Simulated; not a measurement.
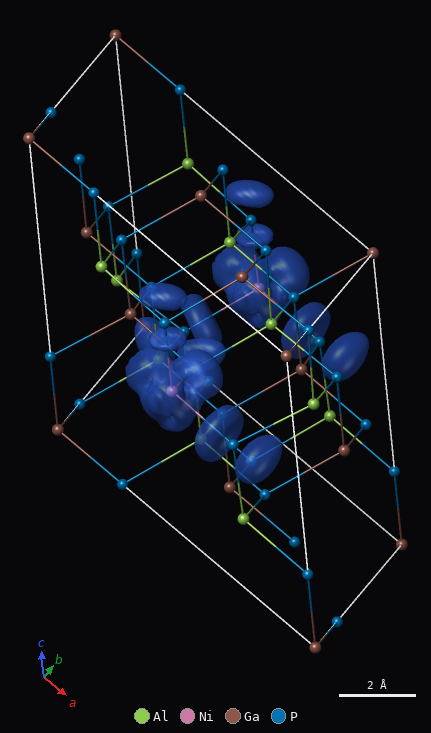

Figure 1: Al8Ga7NiP16 (cell charge −1, with a compensating background) (cell with a defect). Isosurface of the spin density at +0.02 e/Å³ (blue), seen slightly off an axis. Sticks mark near contacts.

Spin-polarised.

Method: DFT PBE, scalar-relativistic, plane waves, PAW.

Core electrons are frozen (PAW), and the valence fields are smoothed inside the atomic spheres.

```
Al Ni Ga P
1.0
     0.00000   -7.79215    5.50200
     0.00000    7.79215    5.50200
    -7.79215    0.00000   -5.50200
Al Ni Ga P
8 1 7 16
Direct
  0.50057 0.25077 0.25252
  0.25081 0.50454 0.25008
  0.74957 0.99997 0.25341
  0.00573 0.75039 0.25026
  0.74640 0.49575 0.74465
  0.99465 0.24524 0.74433
  0.49982 0.75266 0.74988
  0.25399 0.99897 0.74903
  0.50017 0.00387 0.50338
  0.25519 0.24911 0.49904
  0.74899 0.75508 0.49911
  0.00020 0.49990 0.49936
  0.74518 0.24456 0.99360
  0.00020 0.99994 0.99940
  0.50020 0.49964 0.99911
  0.25139 0.75082 0.00577
  0.25151 0.00056 0.99966
  0.00094 0.25141 0.99920
  0.50093 0.75065 0.99980
  0.75203 0.50036 0.99889
  0.50190 0.24104 0.49734
  0.73647 0.00031 0.49795
  0.25128 0.50002 0.49933
  0.00016 0.75105 0.49921
  0.74911 0.24876 0.24843
  0.49945 0.49959 0.24938
  0.99944 0.99897 0.25012
  0.26391 0.76218 0.26352
  0.00022 0.49975 0.75054
  0.24837 0.24759 0.74802
  0.74889 0.74886 0.74874
  0.49848 0.99614 0.73878
```

### Describe the spin distribution.

The spin density sits on Ni: +0.9 μB in one cell of 32 atoms, with smaller moments on other sites: P (up to +0.08 μB): with much of the spin spread outside that site. The cell of the calculation (32 atoms) carries 2.0 μB of net spin moment.

Time and hardware: the PBE relaxation behind this (32 atoms in its input) took 97 s (wall time) on 4 threads of Arm Neoverse V2, with a peak memory of 2.3 GiB. Command: `dft run input.yaml --threads 4 --pin off --max-ram 10240MiB --backend cpu --events-out ev --progress --plain --runs-dir out`. The host was shared with other jobs. The program was a development build.
